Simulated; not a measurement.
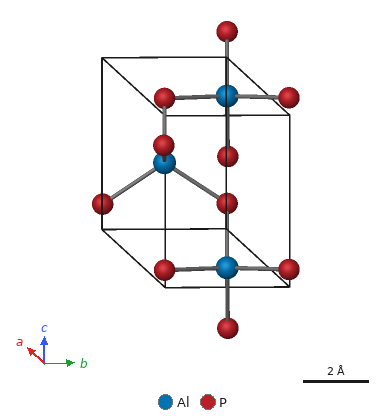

The image is a ball-and-stick drawing of a crystal, viewed from a general direction. One conventional unit cell is framed, with atoms on its boundary repeated. Some neighbours outside the box are added. Cell: a = 3.848 Å, b = 3.848 Å, c = 6.321 Å, α = 90.00°, β = 90.00°, γ = 120.00°.

The stoichiometry is AlP. It is primitive hexagonal, space group P6_3mc (No. 186). It belongs to the family called wurtzite. The cell has 4 atoms, namely 2 Al, 2 P. The Al atoms are each bonded to four P in a tetrahedral arrangement at about 2.4 Å. About every P there are four Al in a tetrahedral arrangement at about 2.4 Å. The bonds build a three-dimensional framework.

The structure was taken from a structure listed in the Materials Project. Atoms and cell were optimised with the program, DFT PBE+D3(BJ), scalar-relativistic, plane waves, PAW.

Time and hardware: a run of the PBE+D3(BJ) cell relaxation behind this (4 atoms in its input) took 19 s on 2 threads of Intel Xeon at 2.7 GHz, with a peak memory of 0.43 GiB. The host was shared, and the program was a development build.
